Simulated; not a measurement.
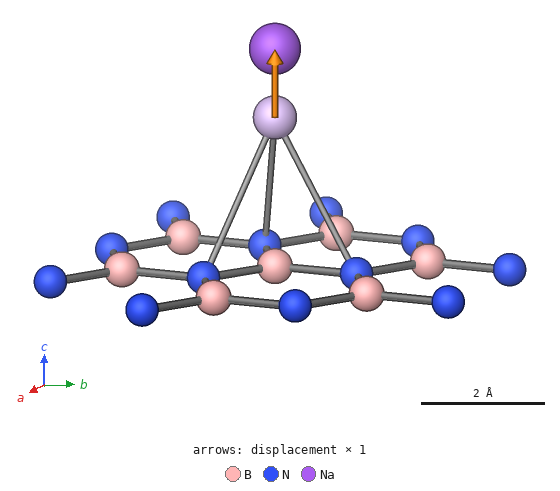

This is a constrained relaxation of a slab of composition NaB16N16 (cut from the P6_3/mmc phase). The starting structure is drawn faded, the final one solid; orange arrows show the displacements, at their true length.

Style: ball-and-stick. Shown: the atoms within 5.0 Å of the atom that moves most (axes of the 2 × 1 repeat of the cell, outlined in the plane, without the vacuum (origin shifted)), slightly off an axis.

Case: Na put at a top B site. The slab is the (0 0 1) face of BN with Na on it. 16 atoms are held fixed.

All numbers below come from DFT PBE+D3(BJ), scalar-relativistic, plane waves, PAW.

Input file:
```yaml
crystal:
  lattice:
    - [5.0128762177, 0.0, 0.0]
    - [-2.5064381088, 4.3412781505, 0.0]
    - [0.0, 0.0, 28.9252735792]
  atoms:
    - { symbol: B, position: [0.3333333333, 0.1666666667, 0.2938606606] }
    - { symbol: B, position: [0.3333333333, 0.6666666667, 0.2938606606] }
    - { symbol: B, position: [0.8333333333, 0.1666666667, 0.2938606606] }
    - { symbol: B, position: [0.8333333333, 0.6666666667, 0.2938606606] }
    - { symbol: "N", position: [0.1666666667, 0.3333333333, 0.2938606606] }
    - { symbol: "N", position: [0.1666666667, 0.8333333333, 0.2938606606] }
    - { symbol: "N", position: [0.6666666667, 0.3333333333, 0.2938606606] }
    - { symbol: "N", position: [0.6666666667, 0.8333333333, 0.2938606606] }
    - { symbol: B, position: [0.1666666667, 0.3333333333, 0.4082389919] }
    - { symbol: B, position: [0.1666666667, 0.8333333333, 0.4082389919] }
    - { symbol: B, position: [0.6666666667, 0.3333333333, 0.4082389919] }
    - { symbol: B, position: [0.6666666667, 0.8333333333, 0.4082389919] }
    - { symbol: "N", position: [0.3333333333, 0.1666666667, 0.4082389919] }
    - { symbol: "N", position: [0.3333333333, 0.6666666667, 0.4082389919] }
    - { symbol: "N", position: [0.8333333333, 0.1666666667, 0.4082389919] }
    - { symbol: "N", position: [0.8333333333, 0.6666666667, 0.4082389919] }
    - { symbol: B, position: [0.3333333333, 0.1666666667, 0.5226173233] }
    - { symbol: B, position: [0.3333333333, 0.6666666667, 0.5226173233] }
    - { symbol: B, position: [0.8333333333, 0.1666666667, 0.5226173233] }
    - { symbol: B, position: [0.8333333333, 0.6666666667, 0.5226173233] }
    - { symbol: "N", position: [0.1666666667, 0.3333333333, 0.5226173233] }
    - { symbol: "N", position: [0.1666666667, 0.8333333333, 0.5226173233] }
    - { symbol: "N", position: [0.6666666667, 0.3333333333, 0.5226173233] }
    - { symbol: "N", position: [0.6666666667, 0.8333333333, 0.5226173233] }
    - { symbol: B, position: [0.1666666667, 0.3333333333, 0.6369956546] }
    - { symbol: B, position: [0.1666666667, 0.8333333333, 0.6369956546] }
    - { symbol: B, position: [0.6666666667, 0.3333333333, 0.6369956546] }
    - { symbol: B, position: [0.6666666667, 0.8333333333, 0.6369956546] }
    - { symbol: "N", position: [0.3333333333, 0.1666666667, 0.6369956546] }
    - { symbol: "N", position: [0.3333333333, 0.6666666667, 0.6369956546] }
    - { symbol: "N", position: [0.8333333333, 0.1666666667, 0.6369956546] }
    - { symbol: "N", position: [0.8333333333, 0.6666666667, 0.6369956546] }
    - { symbol: Na, position: [0.1666666667, 0.3333333333, 0.7234252606], spin: 1.0 }
basis:
  ecutwfc: 420
kpoints:
  mp_grid: { grid: [6, 6, 1] }
hamiltonian:
  xc: pbe
  dispersion: d3bj
scf:
  occupations: { method: gaussian, width: 0.05 }
output:
  forces: true
  eigenvalues: true
  populations: true
  write_density: true
  write_potential: true
  elf: true
  volumetric_format: npy
magnetization:
  spin_polarized: true
relax:
  adjacent_minimum: "off"
  f_tol: 0.03
  max_steps: 70
  constraints: [{ sites: [0, 1, 2, 3, 4, 5, 6, 7, 8, 9, 10, 11, 12, 13, 14, 15] }]
efield:
  axis: 3
  dipole_correction: true
  ramp_width: 0.04
```

Launched with:
```bash
dft run input.yaml --threads 4 --pin off --max-ram 10240MiB --backend cpu --events-out ev --progress --plain --runs-dir out
```

> Atoms of which element are displaced furthest, and by how much?

Sodium: up to 1.15 Å, against 0.03 Å for boron.

> Describe the change and its energy.

The energy falls by 0.640 eV per cell of the calculation in 8 accepted moves (9 points after the start). The largest force component goes from 0.95 to 0.027 eV/Å. 1 step only repeated the SCF at the same geometry. The atom that moves furthest is Na33 (1.15 Å along the normal (+c)). Largest moves by element: Na 1.15 Å, B 0.03 Å, N 0.03 Å. The cell stays as it was. Near-neighbour distances that change, for instance: N29–Na33 2.889 → 3.901 Å. The program noted that the starting moments weren't kept. The run took 4.3 min on 4 threads of Intel(R) Xeon(R) 6975P-C (Granite Rapids), on a shared host, peak memory 2 GiB.

Limits of the set-up: the periodic images lie only 5.0 Å apart, so the values are limited by the cell's size.
